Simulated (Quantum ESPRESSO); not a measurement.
# AgCl (Chlorargyrite) (Fm-3m) in Quantum ESPRESSO: a series of runs

One crystal, AgCl (Chlorargyrite), is run at these levels: PBE, PBE+U; tasks: single point.

Everything below comes from runs of Quantum ESPRESSO 7.5. Logs are shortened: lines on timing, memory, paths and dates and some standing lists are left out, and cuts for length are marked.

**The experiment to reproduce.**

From a printed reference work, data compilation, for a bulk crystal of AgCl: band gap 3.249 eV (indirect).

The results are compared with them further down.

## (1) The structure

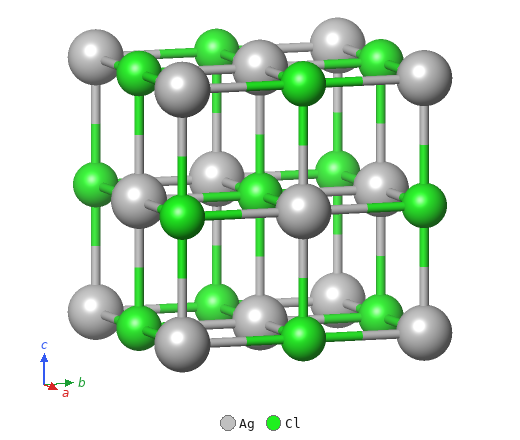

The structure, seen slightly off an axis (silver light grey, chlorine green).

## (2) Single point, PBE

Contents of pw.in:

```
&CONTROL
  calculation = 'scf'
  prefix = 'pwscf'
  outdir = './tmp'
  pseudo_dir = './pseudo'
  tprnfor = .true.
  tstress = .true.
  disk_io = 'nowf'
/
&SYSTEM
  ibrav = 0
  nat = 2
  ntyp = 2
  ecutwfc = 60
  ecutrho = 440
  nbnd = 20
  occupations = 'smearing'
  smearing = 'fd'
  degauss = 0.00367493
/
&ELECTRONS
  conv_thr = 4d-10
  electron_maxstep = 120
  mixing_beta = 0.5
/
ATOMIC_SPECIES
Ag   107.8682 Ag_ONCV_PBE-1.0.oncvpsp.upf
Cl    35.4500 cl_pbe_v1.4.uspp.F.UPF
CELL_PARAMETERS angstrom
   0.0000000000    2.7350000000    2.7350000000
   2.7350000000    0.0000000000    2.7350000000
   2.7350000000    2.7350000000    0.0000000000
ATOMIC_POSITIONS crystal
Ag     0.0000000000    0.0000000000    0.0000000000
Cl     0.5000000000    0.5000000000    0.5000000000
K_POINTS automatic
8 8 8 0 0 0
```

Potentials or basis: SSSP 1.3 efficiency PBE.

The run is started by

```sh
OMP_NUM_THREADS=1 pw.x -in pw.in > pw.out
```

pw.out:

```text
This program is part of the open-source Quantum ESPRESSO suite
     for quantum simulation of materials; please cite
         "P. Giannozzi et al., J. Phys.:Condens. Matter 21 395502 (2009);
         "P. Giannozzi et al., J. Phys.:Condens. Matter 29 465901 (2017);
         "P. Giannozzi et al., J. Chem. Phys. 152 154105 (2020);
     in publications or presentations arising from this work. More details at

     Message from routine setup:
     using ibrav=0 with symmetry is DISCOURAGED, use correct ibrav instead

     G-vector sticks info
     --------------------
     sticks:   dense  smooth     PW     G-vecs:    dense   smooth      PW
     Sum        1627     877    265                43143    17261    2891

     Using Slab Decomposition

     bravais-lattice index     =            0
     lattice parameter (alat)  =       7.3092  a.u.
     unit-cell volume          =     276.1205 (a.u.)^3
     number of atoms/cell      =            2
     number of atomic types    =            2
     number of electrons       =        26.00
     number of Kohn-Sham states=           20
     kinetic-energy cutoff     =      60.0000  Ry
     charge density cutoff     =     440.0000  Ry
     scf convergence threshold =      4.0E-10
     mixing beta               =       0.5000
     number of iterations used =            8  plain     mixing
     Exchange-correlation=  SLA  PW   PBX  PBC
                           (   1   4   3   4   0   0   0)

     celldm(1)=   7.309223  celldm(2)=   0.000000  celldm(3)=   0.000000
     celldm(4)=   0.000000  celldm(5)=   0.000000  celldm(6)=   0.000000

     crystal axes: (cart. coord. in units of alat)
               a(1) = (   0.000000   0.707107   0.707107 )
               a(2) = (   0.707107   0.000000   0.707107 )
               a(3) = (   0.707107   0.707107   0.000000 )

     reciprocal axes: (cart. coord. in units 2 pi/alat)
               b(1) = ( -0.707107  0.707107  0.707107 )
               b(2) = (  0.707107 -0.707107  0.707107 )
               b(3) = (  0.707107  0.707107 -0.707107 )

     PseudoPot. # 1 for Ag read from file:
     Ag_ONCV_PBE-1.0.oncvpsp.upf
     Pseudo is Norm-conserving, Zval = 19.0
     Generated using ONCVPSP code by D. R. Hamann
     Using radial grid of 1398 points,  6 beta functions with:
                l(1) =   0
                l(2) =   0
                l(3) =   1
                l(4) =   1
                l(5) =   2
                l(6) =   2

     PseudoPot. # 2 for Cl read from file:
     cl_pbe_v1.4.uspp.F.UPF
     Pseudo is Ultrasoft + core correction, Zval =  7.0
     Generated by new atomic code, or converted to UPF format
     Using radial grid of  909 points,  6 beta functions with:
                l(1) =   0
                l(2) =   0
                l(3) =   1
                l(4) =   1
                l(5) =   2
                l(6) =   2
     Q(r) pseudized with  8 coefficients,  rinner =    1.300   1.300   1.300
                                                       1.300   1.300

     atomic species   valence    mass     pseudopotential
     Ag               19.00   107.86820     Ag( 1.00)
     Cl                7.00    35.45000     Cl( 1.00)

     48 Sym. Ops., with inversion, found

   Cartesian axes

     site n.     atom                  positions (alat units)
         1        Ag     tau(   1) = (   0.0000000   0.0000000   0.0000000  )
         2        Cl     tau(   2) = (   0.7071068   0.7071068   0.7071068  )

     number of k points=    29  Fermi-Dirac smearing, width (Ry)=  0.0037
                       cart. coord. in units 2pi/alat
        k(    1) = (   0.0000000   0.0000000   0.0000000), wk =   0.0039062
        k(    2) = (   0.0883883   0.0883883  -0.0883883), wk =   0.0312500
        k(    3) = (   0.1767767   0.1767767  -0.1767767), wk =   0.0312500
        k(    4) = (   0.2651650   0.2651650  -0.2651650), wk =   0.0312500
        k(    5) = (  -0.3535534  -0.3535534   0.3535534), wk =   0.0156250
        k(    6) = (   0.1767767   0.0000000   0.0000000), wk =   0.0234375
[... 21 lines left out ...]
        k(   28) = (  -0.7071068   0.1767767  -0.0000000), wk =   0.0468750
        k(   29) = (  -0.7071068   0.3535534   0.0000000), wk =   0.0234375

     Dense  grid:    43143 G-vectors     FFT dimensions: (  50,  50,  50)

     Smooth grid:    17261 G-vectors     FFT dimensions: (  40,  40,  40)

     Initial potential from superposition of free atoms

     starting charge      25.9997, renormalised to      26.0000

     negative rho (up, down):  1.469E-02 0.000E+00
     Starting wfcs are   14 randomized atomic wfcs +    6 random wfcs

     Self-consistent Calculation

     iteration #  1     ecut=    60.00 Ry     beta= 0.50
     Davidson diagonalization with overlap
     ethr =  1.00E-02,  avg # of iterations =  5.9

     Threshold (ethr) on eigenvalues was too large:
     Diagonalizing with lowered threshold

     Davidson diagonalization with overlap
     ethr =  4.92E-04,  avg # of iterations =  2.4

     negative rho (up, down):  1.465E-02 0.000E+00

     total energy              =    -320.65056415 Ry
     estimated scf accuracy    <       0.12965239 Ry

     iteration #  2     ecut=    60.00 Ry     beta= 0.50
     Davidson diagonalization with overlap
     ethr =  4.99E-04,  avg # of iterations =  2.3
[... 60 lines left out ...]
     iteration #  9     ecut=    60.00 Ry     beta= 0.50
     Davidson diagonalization with overlap
     ethr =  1.71E-11,  avg # of iterations =  2.0

     negative rho (up, down):  1.438E-02 0.000E+00

     End of self-consistent calculation

          k = 0.0000 0.0000 0.0000 (  2109 PWs)   bands (ev):

   -80.9512 -44.4405 -44.4405 -44.4405  -6.3284   6.4211   6.4211   6.4211
     6.4655   6.4655   6.6133   6.6133   6.6133  10.0197  19.7619  19.7619
    19.7619  21.4805  22.6381  22.6391

          k = 0.0884 0.0884-0.0884 (  2139 PWs)   bands (ev):

   -80.9512 -44.4410 -44.4405 -44.4405  -6.2611   5.7178   5.7644   5.7644
     6.4804   6.4804   6.7497   7.3883   7.3883  10.7541  18.4794  19.4899
    19.4899  21.0587  21.0587  21.9905
[... 13 lines left out ...]
          k =-0.3536-0.3536 0.3536 (  2138 PWs)   bands (ev):

   -80.9511 -44.4440 -44.4410 -44.4410  -5.8304   3.5127   4.6435   4.6435
     6.8211   6.8211   7.1631   9.0531   9.0531  13.2332  15.8833  16.6456
    16.6456  22.4784  22.4784  22.8355

          k = 0.1768 0.0000 0.0000 (  2149 PWs)   bands (ev):

   -80.9512 -44.4410 -44.4407 -44.4407  -6.2413   5.2019   6.0669   6.0669
     6.3682   6.4950   6.9715   6.9715   7.4063  11.0506  18.7632  19.0351
    19.3459  19.3459  22.7845  23.1074

          k = 0.2652 0.0884-0.0884 (  2158 PWs)   bands (ev):

   -80.9512 -44.4419 -44.4409 -44.4408  -6.1124   4.6042   5.4856   5.5591
     6.4434   6.6374   6.9789   7.4782   8.0261  12.1641  17.0871  17.8522
    18.8254  19.8969  22.3346  23.2284
[... 19 lines left out ...]
          k =-0.0884-0.2652 0.2652 (  2159 PWs)   bands (ev):

   -80.9511 -44.4427 -44.4412 -44.4408  -5.9941   4.2297   4.8624   5.2372
     6.6300   6.7270   7.0459   7.7174   8.8018  12.9506  16.2420  17.3071
    17.6698  20.6466  22.5641  23.0834

          k = 0.0000-0.1768 0.1768 (  2153 PWs)   bands (ev):

   -80.9512 -44.4416 -44.4409 -44.4406  -6.1622   4.9559   5.2496   5.7626
     6.5107   6.6118   7.0792   7.0886   8.1792  11.6861  17.8297  17.9782
    18.9793  20.0197  21.8615  23.0323

          k = 0.3536 0.0000 0.0000 (  2181 PWs)   bands (ev):

   -80.9511 -44.4421 -44.4412 -44.4412  -6.0462   4.3304   5.8163   5.8163
     6.2416   6.5670   7.1698   7.1698   7.6384  12.6142  16.4814  17.7479
    19.2424  19.2424  23.2205  25.2085

          k = 0.4419 0.0884-0.0884 (  2155 PWs)   bands (ev):

   -80.9511 -44.4429 -44.4415 -44.4414  -5.9283   4.1694   5.3369   5.4540
     6.3632   6.7814   7.0897   7.4108   7.9059  12.7751  16.1395  17.2583
    19.0624  20.0432  23.3731  24.6942
[... 7 lines left out ...]
          k =-0.0884-0.4419 0.4419 (  2172 PWs)   bands (ev):

   -80.9511 -44.4433 -44.4423 -44.4413  -5.8030   4.0267   4.7659   4.7702
     6.7493   6.8171   7.1098   7.6380   8.6382  13.8887  15.1284  17.0608
    17.7688  21.8407  21.8888  24.6401

          k = 0.0000-0.3536 0.3536 (  2151 PWs)   bands (ev):

   -80.9511 -44.4430 -44.4420 -44.4410  -5.8740   3.9932   4.7213   5.0782
     6.7109   6.8124   7.2504   7.3039   8.9738  14.1763  15.0592  16.8141
    17.4737  20.9021  23.1109  25.1523

          k = 0.5303-0.0000 0.0000 (  2156 PWs)   bands (ev):

   -80.9511 -44.4433 -44.4417 -44.4417  -5.8790   4.2485   5.7833   5.7833
     6.1168   6.6398   7.0688   7.0688   7.4172  11.9814  17.1113  17.1686
    20.0284  20.0284  23.8683  24.8034

          k =-0.0884-0.6187 0.6187 (  2169 PWs)   bands (ev):

   -80.9511 -44.4435 -44.4420 -44.4418  -5.8220   4.4160   5.2960   5.4670
     6.3322   6.9026   7.0049   7.2010   7.3222  11.9268  16.8512  17.4915
    19.9496  20.6468  23.5564  24.1373

          k = 0.0000-0.5303 0.5303 (  2171 PWs)   bands (ev):

   -80.9511 -44.4432 -44.4426 -44.4416  -5.7905   4.5887   4.6278   5.0424
     6.5717   6.8854   7.0749   7.2899   7.9250  12.7068  16.3323  17.2830
    18.9553  20.8465  22.4953  24.7129

          k =-0.7071 0.0000 0.0000 (  2200 PWs)   bands (ev):

   -80.9511 -44.4438 -44.4419 -44.4419  -5.8200   4.4751   5.8260   5.8260
     6.0656   6.6702   6.9495   6.9495   7.0680  11.4243  16.9843  17.8914
    20.8590  20.8590  23.7685  24.2759

          k = 0.3536 0.1768 0.0000 (  2168 PWs)   bands (ev):

   -80.9511 -44.4425 -44.4414 -44.4410  -5.9888   4.2333   5.0779   5.4585
     6.5238   6.7443   7.2095   7.2149   8.4468  13.0458  16.0446  17.1792
    18.4906  20.0733  22.9583  24.6518

          k =-0.2652-0.4419 0.6187 (  2169 PWs)   bands (ev):

   -80.9511 -44.4432 -44.4418 -44.4412  -5.8599   4.0141   4.7686   5.0370
     6.6546   6.8304   7.1089   7.6558   8.6427  13.7614  15.1877  17.0163
    17.8871  20.9928  23.1965  24.2365
[... 13 lines left out ...]
          k =-0.0884-0.4419 0.6187 (  2179 PWs)   bands (ev):

   -80.9511 -44.4432 -44.4424 -44.4417  -5.7928   4.4106   4.7463   4.9850
     6.6754   6.8750   7.0362   7.3448   7.9338  13.1263  16.1944  17.1197
    18.1774  21.5414  22.8733  24.1284

          k = 0.0000-0.3536 0.5303 (  2186 PWs)   bands (ev):

   -80.9511 -44.4430 -44.4426 -44.4415  -5.7981   4.2071   4.7801   4.8757
     6.7869   6.7981   7.1308   7.2803   8.3412  13.7554  15.5705  16.8898
    17.9532  21.6652  22.2422  24.9792

          k =-0.7071 0.1768-0.0000 (  2170 PWs)   bands (ev):

   -80.9511 -44.4435 -44.4422 -44.4419  -5.7997   4.5546   5.0509   5.2963
     6.5694   6.9464   6.9497   6.9749   7.4739  12.1809  16.8566  17.5363
    18.9737  21.4976  23.4710  23.7535

          k =-0.7071 0.3536 0.0000 (  2180 PWs)   bands (ev):

   -80.9511 -44.4428 -44.4428 -44.4419  -5.7791   4.6082   4.8200   4.8200
     6.9176   6.9176   6.9499   6.9673   7.7750  13.3570  16.9756  16.9756
    17.1225  22.6644  22.6644  23.7387

     the Fermi energy is     9.6130 ev

!    total energy              =    -320.68178214 Ry
     estimated scf accuracy    <          1.1E-10 Ry
     smearing contrib. (-TS)   =      -0.00000009 Ry
     internal energy E=F+TS    =    -320.68178205 Ry

     The total energy is F=E-TS. E is the sum of the following terms:
     one-electron contribution =    -166.70003517 Ry
     hartree contribution      =      92.55669767 Ry
     xc contribution           =     -36.64157138 Ry
     ewald contribution        =    -209.89687317 Ry

     convergence has been achieved in   9 iterations

     negative rho (up, down):  1.438E-02 0.000E+00

     Forces acting on atoms (cartesian axes, Ry/au):

     atom    1 type  1   force =    -0.00000000    0.00000000    0.00000000
     atom    2 type  2   force =    -0.00000000   -0.00000000    0.00000000

     Total force =     0.000000     Total SCF correction =     0.000000

     Computing stress (Cartesian axis) and pressure

     negative rho (up, down):  1.438E-02 0.000E+00
          total   stress  (Ry/bohr**3)                   (kbar)     P=       38.57
   0.00026218  -0.00000000  -0.00000000           38.57       -0.00       -0.00
  -0.00000000   0.00026218  -0.00000000           -0.00       38.57       -0.00
  -0.00000000  -0.00000000   0.00026218           -0.00       -0.00       38.57

=------------------------------------------------------------------------------=
   JOB DONE.
=------------------------------------------------------------------------------=
```

Run time: 28 s. Hardware: 1 thread of Arm Neoverse V1, shared host; peak memory 0.2 GiB.

Results:

```
Free energy            : -4363.0979 eV
Pressure               : 3.9 GPa
Band gap on the k mesh : 0.97 eV, indirect (least direct gap 3.37 eV)
```

Levels at points of the mesh, in eV from the valence-band top:
```
             k point  band 9  band 10  band 11  band 12  band 13  band 14  band 15  band 16  band 17  band 18
  (0.00, 0.00, 0.00)   -2.59    -2.59    -2.44    -2.44    -2.44     0.97    10.71    10.71    10.71    12.43
 (0.00, 0.00, -0.50)   -2.23    -2.23    -1.89     0.00     0.00     4.18     6.83     7.59     7.59    13.43
(0.00, -0.50, -0.50)   -2.99    -2.38    -2.10    -2.10    -1.99     2.37     7.93     8.84    11.81    11.81
```

## (3) Single point, PBE+U

Edit pw.in of step 2 so:

```diff
@@ -15,3 +15,3 @@
   ecutrho = 440
-  nbnd = 20
+  nbnd = 23
   occupations = 'smearing'
@@ -23,3 +23,3 @@
   electron_maxstep = 120
-  mixing_beta = 0.5
+  mixing_beta = 0.3
 /
@@ -37 +37,3 @@
 8 8 8 0 0 0
+HUBBARD {atomic}
+U Ag-4d 1.0
```

Potentials or basis: SSSP 1.3 efficiency PBE.

The run is started by

```sh
OMP_NUM_THREADS=1 pw.x -in pw.in > pw.out
```

Run time: 36 s. Hardware: 1 thread of Arm Neoverse V1, shared host; peak memory 0.21 GiB.

Results (log left out):

```yaml
Free_energy: -4363.0662 eV
Pressure: 4.1 GPa
Band_gap_on_the_k_mesh: 1.14 eV, indirect (least direct gap 3.42 eV)
```

Levels at points of the mesh, in eV from the valence-band top:
| k point | band 9 | band 10 | band 11 | band 12 | band 13 | band 14 | band 15 | band 16 | band 17 | band 18 |
| --- | --- | --- | --- | --- | --- | --- | --- | --- | --- | --- |
| (0.00, 0.00, 0.00) | -2.86 | -2.86 | -2.27 | -2.27 | -2.27 | 1.14 | 10.88 | 10.88 | 10.88 | 12.60 |
| (0.00, 0.00, -0.50) | -2.50 | -2.50 | -2.07 | 0.00 | 0.00 | 4.35 | 7.01 | 7.77 | 7.77 | 13.59 |
| (0.00, -0.50, -0.50) | -3.06 | -2.65 | -2.37 | -2.37 | -2.24 | 2.55 | 8.10 | 9.01 | 11.98 | 11.98 |

Eigenvalues of the final occupation matrices:
| site | spin | trace | eigenvalues |
| --- | --- | --- | --- |
| Ag 1 4d | each | 4.97 | 0.99 0.99 0.99 0.99 0.99 |

## (4) Against experiment

Step 2. A measured gap of AgCl is 3.249 eV (indirect; a printed reference work, data compilation); the calculated 0.97 eV misses it by -2.28 eV. So large a miss can be the level of theory's own, or it may mean another phase, state or a wrong row. Spin-orbit coupling on Ag is left out. The value is that of PBE on a finite k mesh, which can miss the band edges, without temperature or zero-point motion. Semilocal functionals fall short of measured gaps as a rule.

Step 3. A measured gap of AgCl is 3.249 eV (indirect; a printed reference work, data compilation); the calculated 1.14 eV misses it by -2.11 eV. So large a miss can be the level of theory's own, or it may mean another phase, state or a wrong row. Spin-orbit coupling on Ag is left out. The value is that of PBE+U on a finite k mesh, which can miss the band edges, without temperature or zero-point motion.
